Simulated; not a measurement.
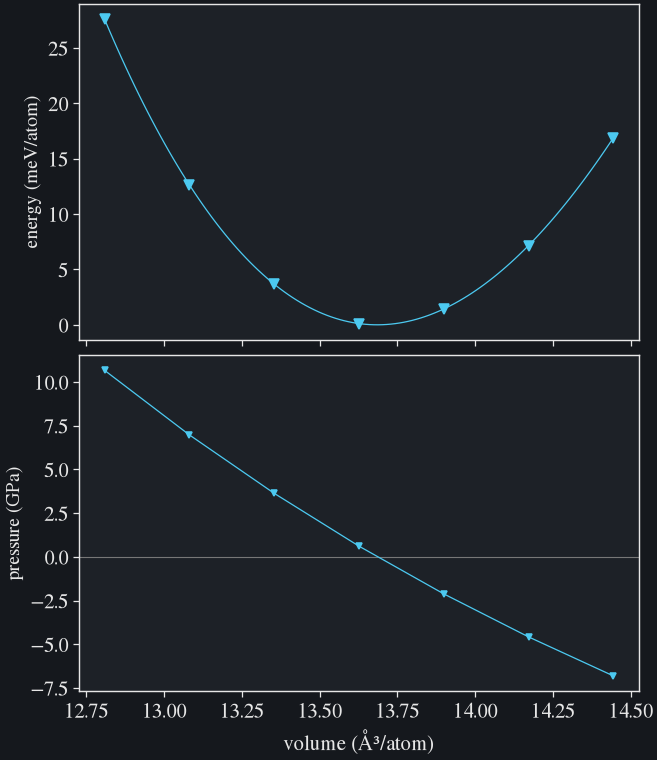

Figure. Energy and pressure against volume for BAs, space group F-43m (No. 216).

A third-order Birch–Murnaghan fit gives V0 = 13.69 Å³/atom, B0 = 141 GPa and B′ = 4.1. The energy is 27.58 meV/atom at volume 12.81 Å³/atom and 16.88 meV/atom at 14.44 Å³/atom; the lowest computed point is at volume 13.63 Å³/atom (0.11 meV/atom), in a single well. The pressure falls from 10.66 GPa at volume 12.81 Å³/atom to −6.81 GPa at 14.44 Å³/atom, and changes sign near 13.69 Å³/atom.

How it was computed, with an electronic-structure code: plane-wave DFT, no spin polarisation; energies at scaled volumes of the given cell, shape and fractions fixed, counted from the fit's minimum, third-order Birch-Murnaghan fit. Level: r2SCAN.

k mesh 10×10×10; occupations Fermi–Dirac; smearing width 0.05 eV; potentials built-in PAW; wave cutoff 500 eV; density cutoff 2000 eV.

Starting cell:
```xyz
2
Lattice="0.0000 2.3885 2.3885 2.3885 0.0000 2.3885 2.3885 2.3885 0.0000" Properties=species:S:1:pos:R:3 pbc="T T T"
As    3.5827    3.5827    3.5827
B     0.0000    0.0000    0.0000
```

A run of the r2SCAN equation of state behind this (2 atoms in its input) took 27 s of wall time on one thread of Intel Xeon at 2.3 GHz. The host was shared with other jobs. The program was a development build.
